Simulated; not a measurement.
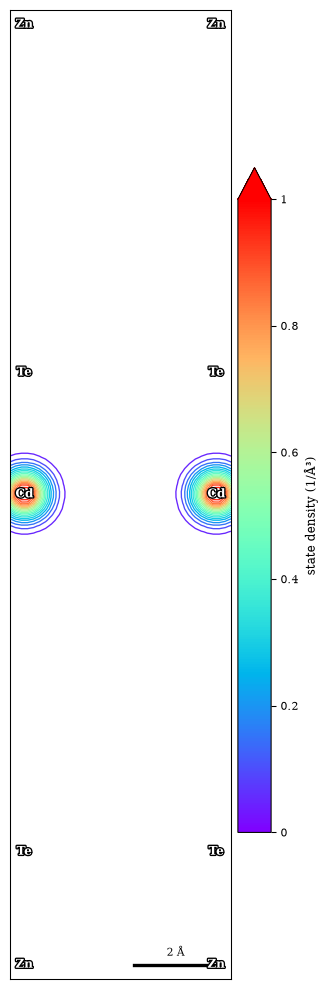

The picture shows: ZnCdTe2. Density of the Kohn–Sham states from −8.5 to −7.9 eV about the valence-band maximum (a separate group of bands), scaled to one electron a cell: a map on the (100) plane of the conventional cell.

Space group R3m. Spin-orbit coupling, left out here, splits and shifts the levels of such heavy elements, by tenths of an eV up to several eV. The cell comes from a database of computed structures, not from a measurement.

Method: DFT r2SCAN, scalar-relativistic, plane waves, PAW.

In a PAW calculation such maps are meaningful between the atoms, not at the nuclei.

### Which atoms and orbitals make up these states?

Löwdin projections on the PAW files' atomic orbitals give Cd 4d (95 %).
- In space (atomic cells sized by Bader volumes) the density divides as Cd about 90 %, Te little and Zn little.
- The group holds 10 electrons when full, in the cell of the calculation (4 atoms).
- Little of the density lies between the atoms' surroundings.

Of two timed runs behind this (inputs of 4 atoms), the shorter took 76 s of wall time and the longer 2.2 min, on one thread of Arm Neoverse V2. The hosts were shared with other jobs. The program was a development build.
